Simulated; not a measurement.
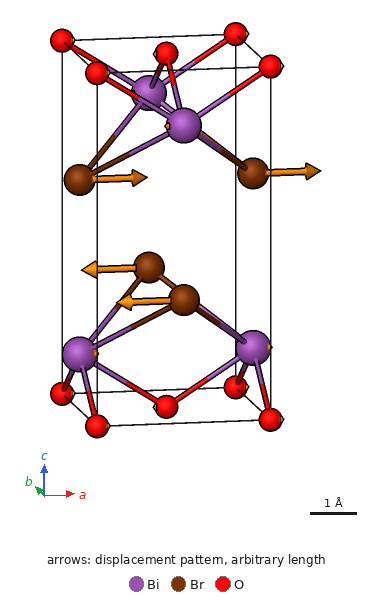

Lattice vibrations of solid BiBrO, space group P4/nmm (No. 129), at the zone centre. The optical levels lie at 73 (×4), 98 (×2), 101, 114, 164, 285 (×2), 387, 436 (×2), 461 cm⁻¹. One mode is drawn. The orange arrows give the relative displacements of the atoms. Style: ball-and-stick. Shown: the cell of the calculation, slightly off an axis.

Level of theory: DFT LDA, scalar-relativistic, plane waves, PAW. (plane-wave cutoff 420 eV; k-point mesh 8 × 8 × 4; occupations fixed; no spin polarisation)

Frequencies are those without the non-analytic (LO–TO) term.

Which of these frequencies is the drawn mode's?

The level at 98 cm⁻¹. This is the E_g mode (doubly degenerate; one member of the set is drawn), optical level 2 of 9, counted from below, Raman-active by symmetry. All motion is along a; atoms of one kind move against one another, with no net shift of any sublattice; the kinetic energy is shared as Br 97 %, Bi 3 %.

Time and hardware: the LDA phonon run behind this took 13 min on 2 threads of Arm Neoverse V1, with a peak memory of 1.8 GiB. The host was shared, so the time is rough. The program was a development build.
